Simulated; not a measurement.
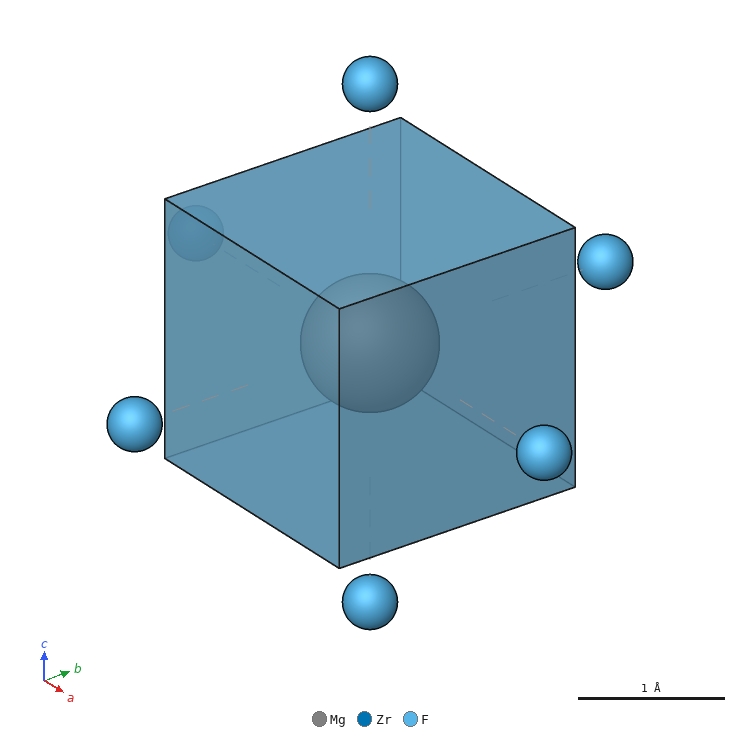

Voronoi–Dirichlet polyhedron, computed geometrically; every face belongs to one neighbour and no atomic radii are used. Central atom: Mg (4b) in MgZrF₆; faces take the colour of the neighbour behind them. Source: the geometry relaxed with the program, DFT PBE, scalar-relativistic, plane waves, PAW.

MgZrF6, space group Fm-3m (No. 225), a = 8.068 Å, b = 8.068 Å, c = 8.068 Å, α = 90.00°, β = 90.00°, γ = 90.00°

```tsv
site	Wyckoff	x	y	z
Mg	4b	0.5000	0.0000	0.0000
Zr	4a	0.0000	0.0000	0.0000
F	24e	0.2509	0.0000	0.0000
```

**Which neighbours share a face with the central atom?**

6 F (100 % of the solid angle).

**Give the Voronoi index ⟨n3,n4,n5,n6,…⟩ (numbers of faces with 3, 4, 5, 6 … edges).**

6 faces, index ⟨0,6,0,0⟩: a cube.

Run time: the PBE cell relaxation behind this (8 atoms in its input) took 35 s on one thread of Arm Neoverse V1, with a peak memory of 0.42 GiB. The host was shared with other jobs. The program was a development build.
